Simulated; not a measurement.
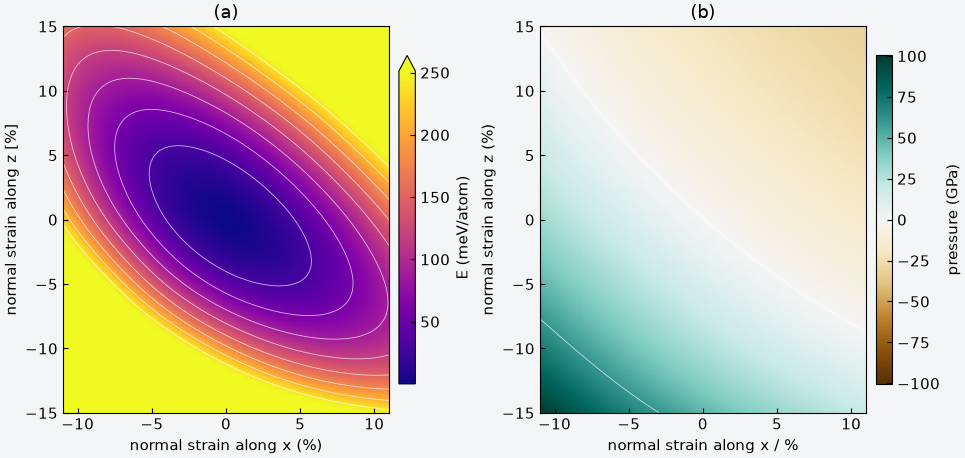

Ta (Im-3m, No. 229; 1 atom in the cell). 
- The energy is mapped over two homogeneous strains (x, y and z along the cube axes).
- The first coordinate is: normal strain along x; the second: normal strain along z.
- Nothing is relaxed (symmetry fixes all fractional coordinates).
- Grid: 7 × 7 points.
- Points are written as (first, second).
- Energies are in meV/atom, from the lowest grid point.
- All numbers below come from an electronic-structure code, DFT PBEsol, scalar-relativistic, plane waves, PAW. Settings: cutoff 420 eV, k-mesh 20×20×20, gaussian smearing 0.15 eV, no spin polarisation.

Panel (a) is the energy; panel (b) is the computed pressure, in GPa.

Drawn: a smooth colour map with a few white contour lines, one colour for all values above the top of the scale. Between grid points the surface is interpolated.

How does the pressure vary over the map, and what is it at the lowest grid point?

Answer. It runs from −31 GPa at (11.0 %, 15 %) to 100 GPa at (−11.0 %, −15 %). At the lowest grid point, (0.0 %, 0 %), it is 0 GPa.

PAW datasets: the set soft_1.

The run behind this needed 8.3 min (wall time) on one thread of Arm Neoverse V2. Command: `dft run input.yaml --threads 1 --pin off --max-ram 2048MiB --backend cpu --events-out ev --progress --plain --runs-dir out`. The host was shared with other jobs. The program was a development build.
